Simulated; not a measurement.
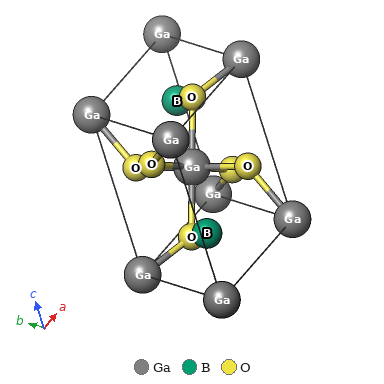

System: GaBO₃, space group R-3c (No. 167). The picture shows the cell.

Starting cell:
```yaml
crystal:
  lattice:
    - [2.28606, 1.31986, 4.73257]
    - [-2.28606, 1.31986, 4.73257]
    - [0.00000, -2.63972, 4.73257]
  atoms:
    - { symbol: Ga, position: [0.00000, 0.00000, 0.00000] }
    - { symbol: Ga, position: [0.50000, 0.50000, 0.50000] }
    - { symbol: B, position: [0.25000, 0.25000, 0.25000] }
    - { symbol: B, position: [0.75000, 0.75000, 0.75000] }
    - { symbol: O, position: [0.55102, 0.25000, 0.94898] }
    - { symbol: O, position: [0.94898, 0.55102, 0.25000] }
    - { symbol: O, position: [0.25000, 0.94898, 0.55102] }
    - { symbol: O, position: [0.44898, 0.75000, 0.05102] }
    - { symbol: O, position: [0.05102, 0.44898, 0.75000] }
    - { symbol: O, position: [0.75000, 0.05102, 0.44898] }
```

How it was computed, with an electronic-structure code: Born effective charges by linear response at the zone centre, in units of the proton charge, Cartesian axes of the given cell; DFT, r2SCAN, plane waves, PAW. Level: r2SCAN, no spin polarisation.

periodic directions 3; potentials PAW; wave cutoff 500 eV; k mesh 6×6×6.

Predict the mean Born effective charge of each atom. The cases: Ga 1; Ga 2; B 1; B 2; O 1; O 2; O 3; O 4; O 5; O 6.

Ga 1 and Ga 2 share the largest size, 3.45 e, and the charges add up to 0.00 e. B 1 and B 2 are equally anisotropic; for B 1: its diagonal components run from 1.07 to 2.88 e.

| atom | mean Born effective charge (e) | Born charge xx (e) | Born charge zz (e) |
| --- | --- | --- | --- |
| Ga 1 | 3.45 | 3.454 | 3.436 |
| Ga 2 | 3.45 | 3.454 | 3.436 |
| B 1 | 2.27 | 2.878 | 1.067 |
| B 2 | 2.27 | 2.878 | 1.067 |
| O 1 | −1.91 | −1.892 | −1.501 |
| O 2 | −1.91 | −2.549 | −1.501 |
| O 3 | −1.91 | −1.892 | −1.501 |
| O 4 | −1.91 | −1.892 | −1.501 |
| O 5 | −1.91 | −2.549 | −1.501 |
| O 6 | −1.91 | −1.892 | −1.501 |

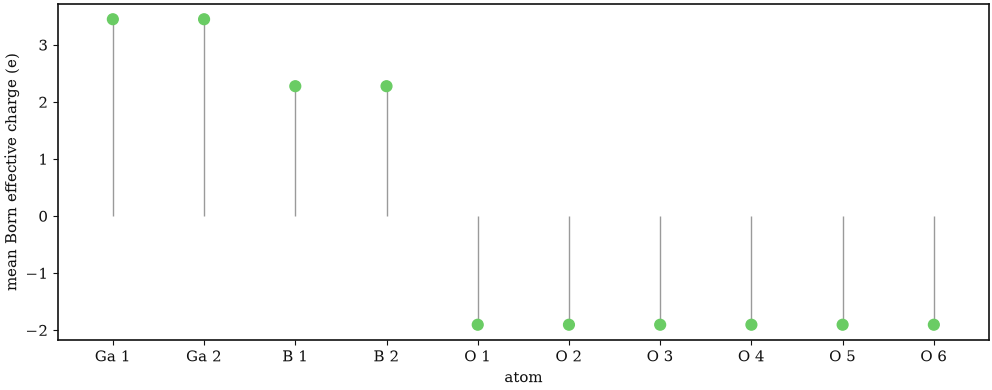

Note: empty bands loosely converged; reference bands not vouched for.

Time and hardware: the run behind this (10 atoms in its input) needed 37 s (wall time) on one NVIDIA H100 GPU, with 2 threads of AMD EPYC 7R13 (Zen 3). The host was shared with other jobs. The program was a development build.
